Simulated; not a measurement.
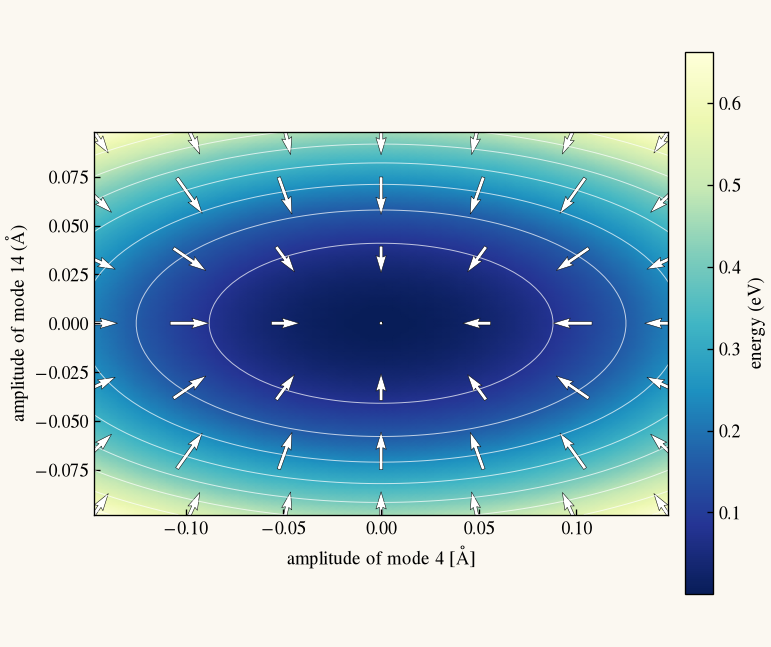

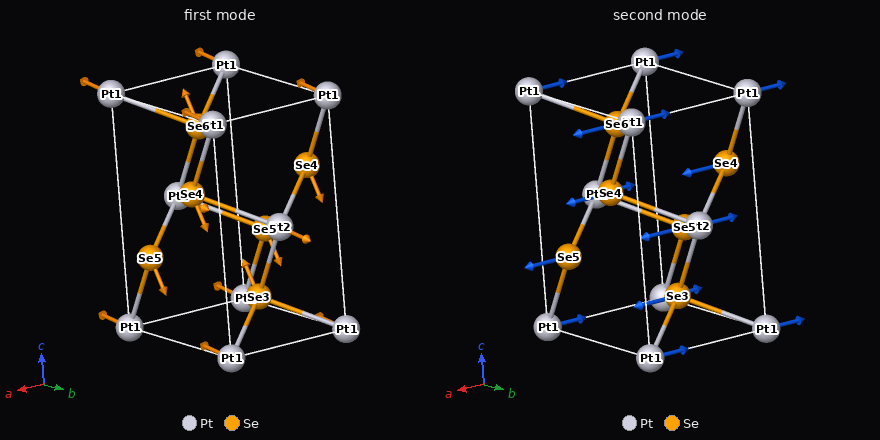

Energy landscape of PtSe2 (P-3m1, No. 164; 6 atoms in the cell). The energy is mapped over two normal modes frozen in (zone-centre modes of the 6-atom cell of this scan, which folds in the wave vector (0, 1/2, 0) of the primitive cell). The first coordinate is: amplitude of mode 4 (101 cm⁻¹), largest displacement; the second: amplitude of mode 14 (212 cm⁻¹), largest displacement. Nothing is relaxed (the cell and all other modes fixed). The scan uses a 7 × 7 grid; 16 points were computed and 33 follow by symmetry. Points are written as (first, second). Energies are in eV per cell, from the lowest grid point. Theory: DFT PBE+D3(BJ), scalar-relativistic, plane waves, PAW. Settings: cutoff 420 eV, k-mesh 10×8×6 in the order of the run's cell vectors, gaussian smearing 0.15 eV, no spin polarisation.

In the figure: a smooth colour map with a few white contour lines, arrows along the force (downhill), their lengths compressed. Between grid points the surface is interpolated. The second picture is the structure at the lowest point

Describe this landscape.

The lowest grid point is at (0.000 Å, 0.000 Å). No other kind of well shows on this grid. The highest grid point, (−0.147 Å, −0.098 Å), lies 0.662 eV above the lowest.

Each point was launched as `dft run input.yaml --threads 2 --pin off --max-ram 4096MiB --backend cpu --events-out ev --progress --plain --runs-dir out`. Time for the 16 points that were run: 27 min on 2 threads of Arm Neoverse N1 (shared host).

PAW datasets: the set soft_1.
